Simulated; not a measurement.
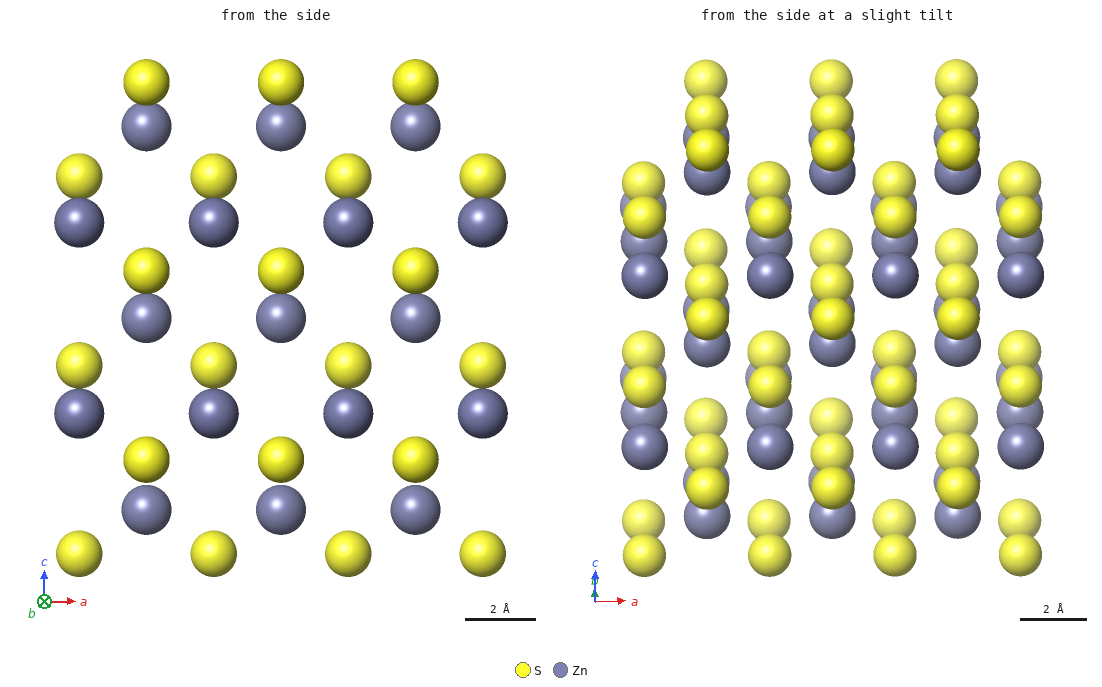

A spheres-only picture of a periodic slab, seen from the side and from the side at a slight tilt. The surface normal points up in side views; the vacuum is left out. 3×2 cells are drawn in the plane, with atoms at the edges repeated.

The cell holds 5 Zn, 6 S. The slab was cut from bulk ZnS (F-43m).

Q: How is each face terminated?

A: The top face ends in S, the bottom face in S. The two faces are alike.

Q: What is the thickness of the slab?

A: About 13 Å from the lowest to the highest atom.

Q: Give the sequence of planes from the top.

A: Eleven planes: S / Zn / S / Zn / S / Zn / S / Zn / S / Zn / S.

Q: Index the surface.

A: (1 0 0).

Provenance: a structure based on an entry of the Crystallography Open Database, from which, or from its relaxed cell, a slab was cut. The atoms were relaxed in a fixed cell with the program, DFT PBE, scalar-relativistic, plane waves, PAW.

Cost: the PBE relaxation behind this (11 atoms in its input) needed 5.9 min on one thread of Arm Neoverse N1, with a peak memory of 0.67 GiB. The host was shared, so the time is rough. The program was a development build.
